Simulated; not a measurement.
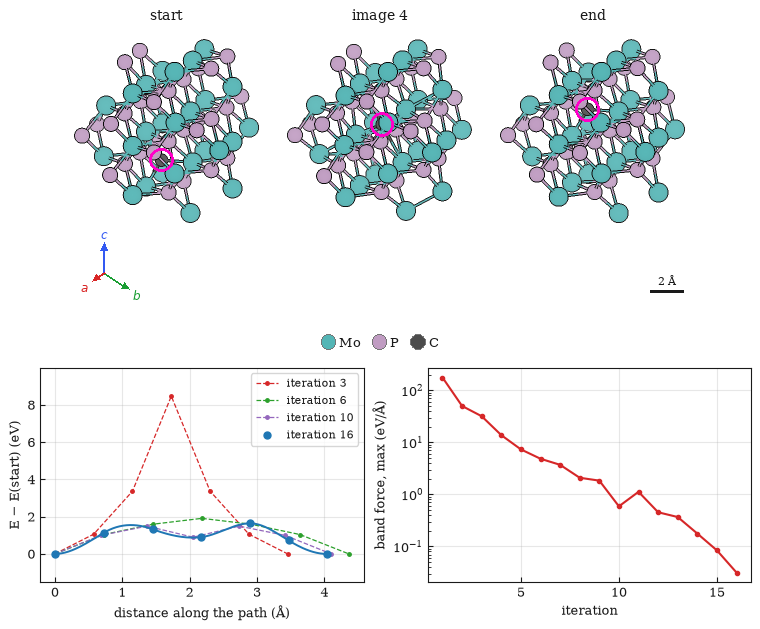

A nudged-elastic-band calculation for a defect cell of composition Mo$_{8}$P$_{8}$C (17 atoms in the cell). Images are numbered from 0 (start) to 6 (end). The plot follows the band through its iterations. A ball-and-stick model of the atoms within 5.8 Å of the middle of the path, seen slightly off an axis. The moving atom is ringed, with any periodic copies. Bonds to atoms that aren't drawn are left out.

Theory: DFT PBE, scalar-relativistic, plane waves, PAW. Run with plane-wave cutoff 420 eV; k-point mesh 4 × 4 × 4; Gaussian smearing 0.1 eV; 5 movable images; climbing image.

### Judge this run.

The run is converged, with reservations. The band converged in 16 iterations. The largest component of the band force went from 180 to 0.031 eV/Å. The climbing image converged on the top of the path. Its curvatures weren't checked. The first iteration put the highest image at 43.65 eV. The two ends have the same energy, and the highest point, image 4, lies 1.64 eV above the start. The profile has 2 maxima (images 2, 4) with a dip at image 3 (+0.90 eV), so the process runs in steps.

Limits of the set-up: the periodic images lie only 6.4 Å apart, so the values are limited by the cell's size.

The PBE path search behind this (17 atoms in its input) needed 22 min (wall time) on 4 threads of Intel Xeon Platinum 8488C (Sapphire Rapids), with a peak memory of 3.4 GiB. The command was `dft run input.yaml --threads 4 --pin off --max-ram 10240MiB --backend cpu --events-out ev --progress --plain --runs-dir out`. The host was shared, so the time is rough. The program was a development build.
